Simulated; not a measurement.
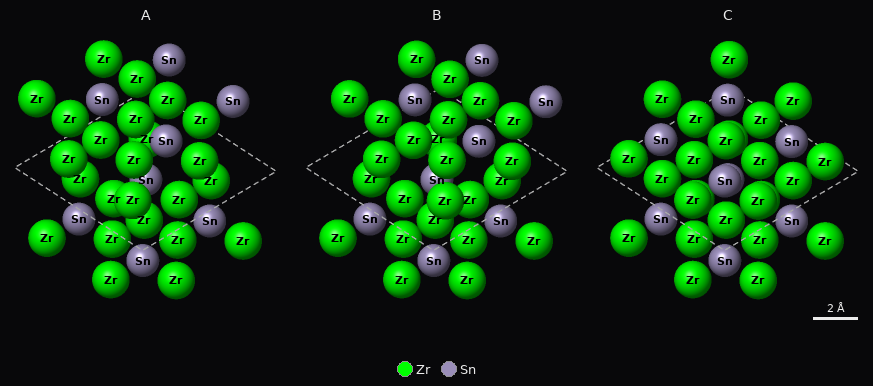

Frames of a one-coordinate scan of solid Zr3Sn (I4/mmm). Style: spheres-only. Shown: the layers on both sides of the dashed plane, obliquely from above.

These are results of DFT PBEsol, scalar-relativistic, plane waves, PAW, not measurements. (plane-wave cutoff 420 eV; k-point mesh 11 × 11 × 3; occupations gaussian; smearing width 0.15 eV; no spin polarisation). Energies (free energies at the smearing named) are counted from the relaxed crystal.

Which coordinate changes from frame to frame?

Answer. The crystal above a cut along the (0 0 1) plane of the conventional cell (between a plane of Sn/Zr below and one of Zr above, 2.35 Å apart) is slid rigidly by fractions of an in-plane lattice vector 6.08 Å long (a generalised stacking fault). In the frames the slip is 0.167 (A), 0.333 (B), 0.50 (C). One cut stands in each cell, which starts 18.8 Å high; nothing is relaxed, and the dashed outline marks the cut. Their energies are 814 mJ/m², 849 mJ/m², −129 mJ/m².

Timing: 4 of the runs behind this (PBEsol single point; inputs of 16 atoms) took 2.1 to 7 min of wall time each, on 2 threads of Arm Neoverse N1. The hosts were shared with other jobs. The program was a development build.
